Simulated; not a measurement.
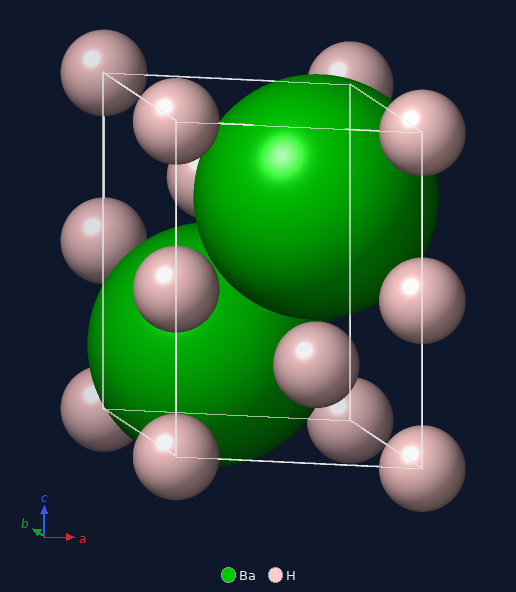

Figure: space-filling view slightly off an axis. One conventional unit cell is outlined, and atoms on its boundary appear in each equivalent place.

BaH₂, Ni₂In type, space group P6_3/mmc (No. 194), a = 4.437 Å, b = 4.437 Å, c = 6.003 Å, α = 90.00°, β = 90.00°, γ = 120.00°. The structure comes from a structure listed in the Materials Project. Earlier steps of the study, as a rule a relaxation of our own, may have changed the cell and positions, so they can lie some per cent off the listed ones. A calculation with the program used it as input.

This one geometry was computed with an electronic-structure code (DFT, plane waves, PAW) at three levels of theory: r2SCAN, PBE and HSE06. It was relaxed beforehand with r2SCAN.

**How does the band gap change with the level of theory?**

PBE: a gap of 1.80 eV, indirect; r2SCAN: a gap of 2.28 eV, indirect; HSE06: a gap of 2.66 eV, indirect.

**Collect the results in a table.**

| level | cutoff (eV) | k-mesh of the run's cell | gap (eV) | pressure (GPa) |
| --- | --- | --- | --- | --- |
| r2SCAN | 500 | 6×6×4 | 2.28 | 0.0 |
| PBE | 420 | 6×6×4 | 1.80 | 0.1 |
| HSE06 | 420 | 6×6×4 | 2.66 | -0.2 |

Gaps are taken on the k-mesh, the band path or extra points of each run.

Wall time of the runs with 6 atoms in the input: PBE single point, 1.2 s; r2SCAN single point, 2.6 s; HSE06 single point, 81 s. They ran on 4 threads of Arm Neoverse V1. The times give a sense of scale, and aren't a controlled comparison. The hosts were shared, so the times are rough. The program was a development build.
